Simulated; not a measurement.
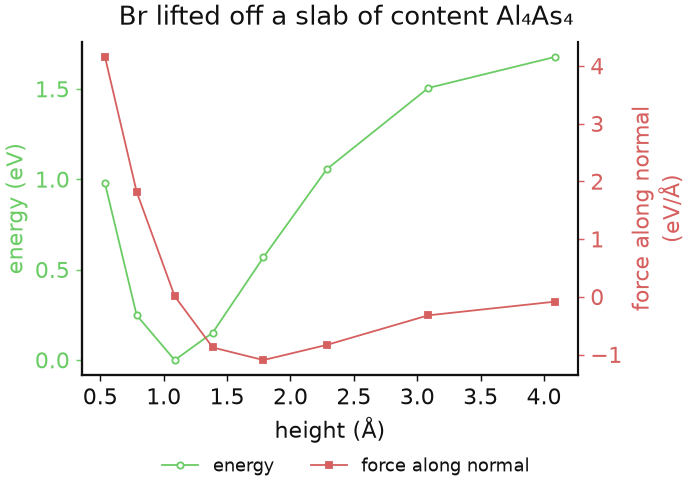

Caption: Energy and force along normal against height for Br lifted off a slab of content Al₄As₄.

The energy is 0.978 eV at height 0.537 Å and 1.678 eV at 4.087 Å; the lowest computed point is at height 1.087 Å (0.000 eV), in a single well. The force along normal goes from 4.157 eV/Å at height 0.537 Å to −0.082 eV/Å at 4.087 Å, not monotonically, with a low of −1.094 eV/Å at 1.787 Å, and changes sign near 1.09 Å.

How it was computed, with an electronic-structure code: energy and normal force of an adatom against its height over the highest atom of the given rigid slab, above the lowest point of a coarse grid of places, energies count from that point, plane waves with PAW datasets, Γ-centred k mesh. Level: PBEsol, collinear spin.

- wave cutoff: 420 eV
- k mesh: 7×5×1
- occupations: Gaussian
- smearing width: 0.05 eV
- boundary: dipole corrected
- adsorbate: Br

Starting cell:
```xyz
9
Lattice="4.0125 0.0000 0.0000 0.0000 5.6746 0.0000 0.0000 0.0000 25.0188" Properties=species:S:1:pos:R:3 pbc="T T T"
Al    2.0063    2.8373    8.4999
As    0.0000    1.4186    8.4999
Al    0.0000    0.0000   10.5061
As    2.0063    4.2560   10.5061
Al    2.0063    2.8509   12.6030
As    0.0000    1.4463   12.5192
Al    0.0000   -0.4221   14.0335
As    2.0063    4.0813   14.7263
Br    4.0125    6.9186   15.8134
```

Keep in mind: xc potential rough in thin density.

Wall times with 9 atoms in the input: PBEsol single point (7 runs), 20 to 72 s each; PBEsol relaxation, 47 s. They ran on 4 threads of Intel Xeon 6975P-C (Granite Rapids). Launch command: `dft run input.yaml --threads 4 --pin off --max-ram 10240MiB --backend cpu --events-out ev --progress --plain --runs-dir out`. The times give a sense of scale, and aren't a controlled comparison. The hosts were shared, and the program was a development build.
